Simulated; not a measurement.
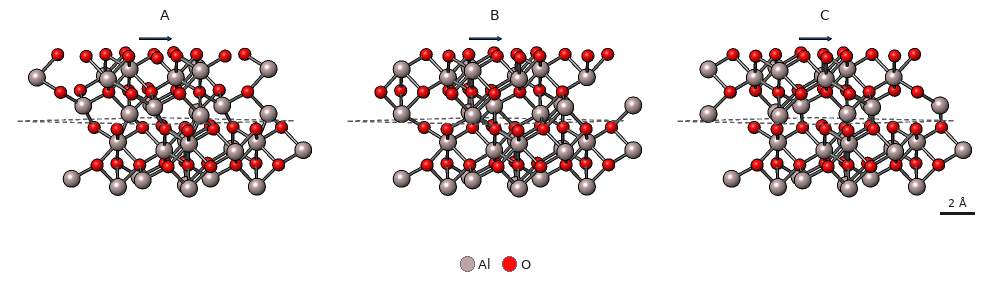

A scan of a crystal of Al₂O₃ (R-3c): the crystal above a cut along the (0 0 1) plane of the conventional cell (between a plane of O below and one of Al above, 0.85 Å apart) is slid rigidly by fractions of an in-plane lattice vector 8.33 Å long (a generalised stacking fault). One cut stands in each cell, which starts 8.7 Å high; nothing is relaxed, and the dashed outline marks the cut, the arrow on top the direction of slip. The picture is a ball-and-stick view of the layers on both sides of the cut, seen from the side, nearly along the cut plane.

These are results of an electronic-structure code, DFT PBE, scalar-relativistic, plane waves, PAW, not measurements. (plane-wave cutoff 420 eV; k-point mesh 6 × 6 × 3; occupations gaussian; smearing width 0.05 eV; no spin polarisation). Energies (free energies at the smearing named) are counted from the relaxed crystal.

Rank the frames from lowest to highest energy.

Answer. Lowest first: B (the slip 0.00, 0 mJ/m²), A (the slip 0.417, 8444 mJ/m²), C (the slip 0.833, 15865 mJ/m²). Over the whole scan: the curve starts and ends at zero, since a full lattice vector restores the crystal. Its highest computed point is 17137 mJ/m² at slip 0.50. The local minimum at 0.333 (6824 mJ/m²) is a metastable fault on this line; the lower of the two humps that part it from the perfect crystal is 9957 mJ/m² high. The local minimum at 0.667 (3713 mJ/m²) is a metastable fault on this line; the lower of the two humps that part it from the perfect crystal is 15865 mJ/m² high. The path isn't symmetric about half-way. Relaxation across the fault would lower the values.

Timing: 12 of the runs behind this (PBE single point; inputs of 20 atoms) took 8.3 to 33 s of wall time each (median 22 s), on 2 threads of AMD EPYC 7R43 (Zen 3). Launch command: `dft run input.yaml --threads 2 --pin off --max-ram 5120MiB --backend cpu --events-out ev --progress --plain --runs-dir out`. The hosts were shared with other jobs. The program was a development build.
